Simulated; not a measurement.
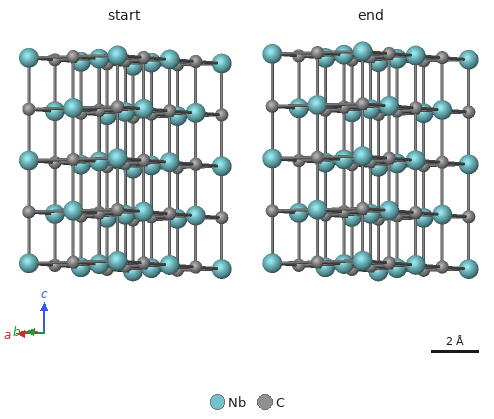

The structure of solid NbC (a generated structure, set up in Fm-3m) (coarse preliminary run) before (left) and after (right) a relaxation, at one scale.

Style: ball-and-stick. Shown: the conventional cell (4 times the calculation's cell), repeated 1 × 2 × 2 with one cell outlined, from a free direction. Lengths and directions refer to the drawn axes.

Case: Ta → Nb on all its sites, cell and atoms relaxed.

Computed with DFT PBE, scalar-relativistic, plane waves, PAW.

Input
```yaml
crystal:
  lattice:
    - [0.0, 2.2013394546, 2.2013394546]
    - [2.2013394546, 0.0, 2.2013394546]
    - [2.2013394546, 2.2013394546, 0.0]
  atoms:
    - { symbol: Nb, position: [0.0, 0.0, 0.0] }
    - { symbol: C, position: [0.5, 0.5, 0.5] }
basis:
  ecutwfc: 420
kpoints:
  mp_grid: { grid: [8, 8, 8] }
hamiltonian:
  xc: pbe
scf:
  occupations: { method: gaussian, width: 0.1 }
output:
  forces: true
  stress: true
  eigenvalues: true
relax:
  adjacent_minimum: "off"
  f_tol: 0.05
  max_steps: 60
  cell: { stress_tol: 0.5 }
```

Run as
```bash
dft run input.yaml --threads 1 --pin off --max-ram 2560MiB --backend cpu --events-out ev --progress --plain --runs-dir out
```

Summarise the run.

The atoms keep their places relative to the cell (all moves are under 0.005 Å). The drawn cell changes as follows: a = b = c 4.403 → 4.485 Å (+1.9 %); the volume changes by +5.7 %. Among the contacts that change: Nb1–Nb1 3.113 → 3.171 Å, Nb1–C2 2.201 → 2.242 Å. The space group stays Fm-3m (No. 225). After 3 accepted moves (4 points after the start) the energy has fallen by 68.3 meV per cell of the calculation. All forces vanish by symmetry, so only the cell relaxes. Pressure: 18.80 GPa at the start and 0.13 GPa at the end. At 1 point the geometry stayed and the basis and grid were re-selected for the new cell (energy shift of 2.3 meV per cell of the calculation at most each time).

Timing: the PBE cell relaxation behind this (2 atoms in its input) took 3.7 s (wall time) on one thread of Arm Neoverse V2, with a peak memory of 0.28 GiB. The host was shared with other jobs. The program was a development build.
